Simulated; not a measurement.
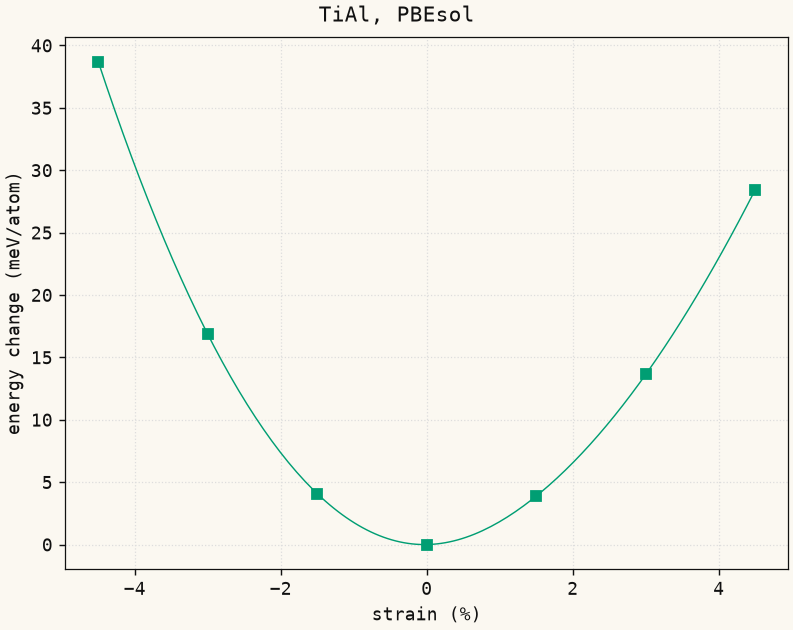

The figure shows the energy change against strain for TiAl, space group P4/mmm (No. 123).

Structure:
```
CELL_PARAMETERS angstrom
2.79464 0.00000 0.00000
0.00000 2.79464 0.00000
0.00000 0.00000 4.04114
ATOMIC_POSITIONS crystal
Ti 0.50000 0.50000 0.50000
Al 0.00000 0.00000 0.00000
```

Method: energy, stress and cell of a relaxed crystal along a series of strains, atoms and what the cell freedom names relaxed within the symmetry; stress is positive in compression; plane waves with PAW datasets, Γ-centred k mesh; energies extrapolated to zero smearing. Level: PBEsol, no spin polarisation.

wave cutoff 420 eV; k mesh 18×18×14; occupations Gaussian; smearing width 0.1 eV; strain kind biaxial in the ab plane; cell freedom length and tilt of c free.

From this curve and the settings, what does the calculation give for the volume change, c/a and stress xx at the same points?

The volume change rises from −4.54 % at strain −4.5 % to 3.37 % at 4.5 %. The c/a falls from 1.5849 at strain −4.5 % to 1.3098 at 4.5 %. The stress xx falls from 9.09 GPa at strain −4.5 % to −5.94 GPa at 4.5 %, and changes sign near 0.0 %.

```
strain (%)  volume change (%)     c/a  stress xx (GPa)
      -4.5              -4.54  1.5849             9.09
      -3.0              -3.02  1.5365             5.82
      -1.5              -1.51  1.4903             2.79
       0.0               0.00  1.4460            -0.01
       1.5               1.32  1.4011            -2.41
       3.0               2.31  1.3539            -4.20
       4.5               3.37  1.3098            -5.94
```

Wall times with 2 atoms in the input: PBEsol single point, 8.1 s; PBEsol cell relaxation (6 runs), 40 to 75 s each. They ran on one thread of Arm Neoverse V1. Launch command: `dft run input.yaml --threads 1 --pin off --max-ram 2560MiB --backend cpu --events-out ev --progress --plain --runs-dir out`. This isn't a like-for-like benchmark. The hosts were shared with other jobs. The program was a development build.
